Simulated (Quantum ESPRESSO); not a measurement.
## Energy of VO2 along an even scaling of the cell

System: VO2 (C2/m, 12 atoms in the cell).
Method: Kohn-Sham DFT of a periodic cell, PBE, GBRV 1.5 PBE, spin-polarised (Quantum ESPRESSO 7.5).

The 7 runs differ only in the geometry, by an even scaling of the cell at fixed fractional positions. The structure derives from an entry of the Crystallography Open Database.

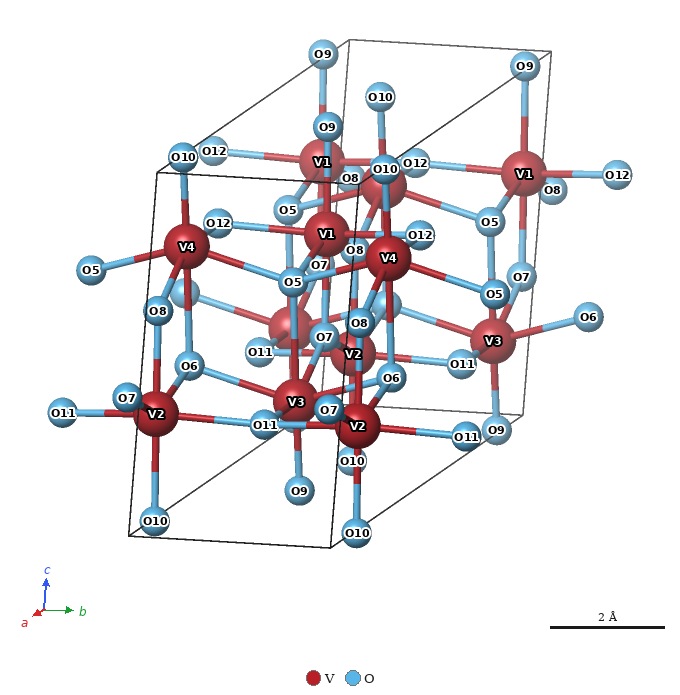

Figure 1. The structure of run 4 (ball-and-stick view of the cell 2 times as large as that of the calculation, set on its symmetry axes, seen slightly off an axis; bonded neighbours outside the cell are drawn too; atoms are numbered from 1 in the order of the input).

### Input of run 4
```
&CONTROL
  calculation = 'scf'
  prefix = 'pwscf'
  outdir = './tmp'
  pseudo_dir = './pseudo'
  tprnfor = .true.
  tstress = .true.
  disk_io = 'nowf'
/
&SYSTEM
  ibrav = 0
  nat = 12
  ntyp = 2
  ecutwfc = 45
  ecutrho = 360
  nbnd = 67
  occupations = 'smearing'
  smearing = 'fd'
  degauss = 0.00367493
  nspin = 2
  starting_magnetization(1) = 0.1538
  starting_magnetization(2) = 0
/
&ELECTRONS
  conv_thr = 2.4d-09
  electron_maxstep = 120
  mixing_beta = 0.3
/
ATOMIC_SPECIES
V     50.9415 v_pbe_v1.4.uspp.F.UPF
O     15.9990 o_pbe_v1.2.uspp.F.UPF
CELL_PARAMETERS angstrom
   6.0150000000   -1.8465000000    0.0000000000
   6.0150000000    1.8465000000    0.0000000000
  -1.7803600742    0.0000000000    6.1682021697
ATOMIC_POSITIONS crystal
V      0.0980000000    0.0980000000    0.7000000000
V      0.9020000000    0.9020000000    0.3000000000
V      0.1950000000    0.1950000000    0.2750000000
V      0.8050000000    0.8050000000    0.7250000000
O      0.2620000000    0.2620000000    0.6270000000
O      0.7380000000    0.7380000000    0.3730000000
O      0.0660000000    0.0660000000    0.4050000000
O      0.9340000000    0.9340000000    0.5950000000
O      0.1370000000    0.1370000000    0.0090000000
O      0.8630000000    0.8630000000    0.9910000000
O      0.3580000000    0.3580000000    0.2710000000
O      0.6420000000    0.6420000000    0.7290000000
K_POINTS automatic
3 3 2 0 0 0
```

Command:
```bash
OMP_NUM_THREADS=1 mpirun -n 2 pw.x -in pw.in > pw.out
```

Run 2 differs from it as follows:
```diff
-   6.0150000000   -1.8465000000    0.0000000000
-   6.0150000000    1.8465000000    0.0000000000
-  -1.7803600742    0.0000000000    6.1682021697
+   5.9337062508   -1.8215442381    0.0000000000
+   5.9337062508    1.8215442381    0.0000000000
+  -1.7562982047    0.0000000000    6.0848378671
```

### Results, with one run withheld

```tsv
run	volume per atom (Å³)	free energy per atom, from the lowest run given (meV)	pressure (GPa)
1	10.733	54.14	19.81
2	10.961	?	?
3	11.190	13.14	8.98
4	11.418	3.45	4.37
5	11.646	0.00	0.21
6	11.875	2.20	−3.53
7	12.103	9.48	−6.90
```

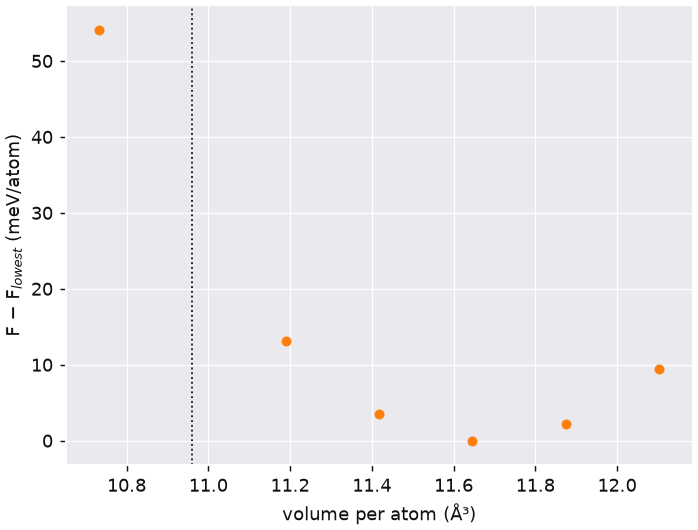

Figure 2. Free energy per atom of the runs given; the dotted line marks run 2.

Estimate the energy of run 2 from the others.

A cubic polynomial in V^(−2/3) (the Birch–Murnaghan form), fitted to the 6 runs given, misses them by under 0.01 meV per atom. With x = V^(−2/3) − 0.19651 Å⁻², it reads F = 1.9325 + 1846.6 x + 4.3587e+05 x² + 2.6365e+05 x³ (meV per atom). At run 2 it gives 29.83 meV per atom, and the run itself gives 29.79. The slope of the fit gives a pressure −dF/dV of 14.29 GPa there, and the run prints 14.11 GPa. The two needn't agree exactly: the fit is approximate, and the printed stress is taken on a finite basis. The fit has its minimum at 11.668 Å³ per atom, where V d²F/dV² gives 200 GPa. Cell shape and fractional positions are held, so this is the stiffness under even scaling; the relaxed bulk modulus wasn't computed.

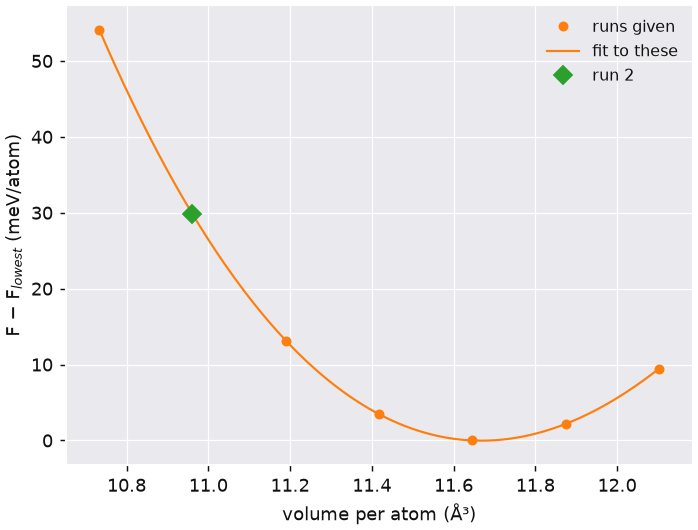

Figure 3. The fit and the withheld run.

### Some lines of the output (run 2)
```
[...]
     total energy              =    -839.52682808 Ry
     total energy              =    -839.52693598 Ry
     total energy              =    -839.52696405 Ry
     total energy              =    -839.52696907 Ry
     total energy              =    -839.52697132 Ry
     total energy              =    -839.52697234 Ry
     total energy              =    -839.52697246 Ry
     total energy              =    -839.52697252 Ry
     total energy              =    -839.52697254 Ry
     the Fermi energy is     9.9515 ev
!    total energy              =    -839.52697255 Ry
     The total energy is F=E-TS. E is the sum of the following terms:
     Computing stress (Cartesian axis) and pressure
          total   stress  (Ry/bohr**3)                   (kbar)     P=      141.14
```

Notes on the run: negative rho. Points of doubt noted for this run: coarse mesh. The k-point mesh is coarse for a cell of this size, so the results may not be converged.

Time and hardware: 7 timed runs behind this (PBE single point; inputs of 12 atoms) took 95 s to 2.1 min of wall time each (median 1.9 min), on 2 MPI ranks of Intel Xeon Platinum 8488C (Sapphire Rapids). The hosts were shared with other jobs.
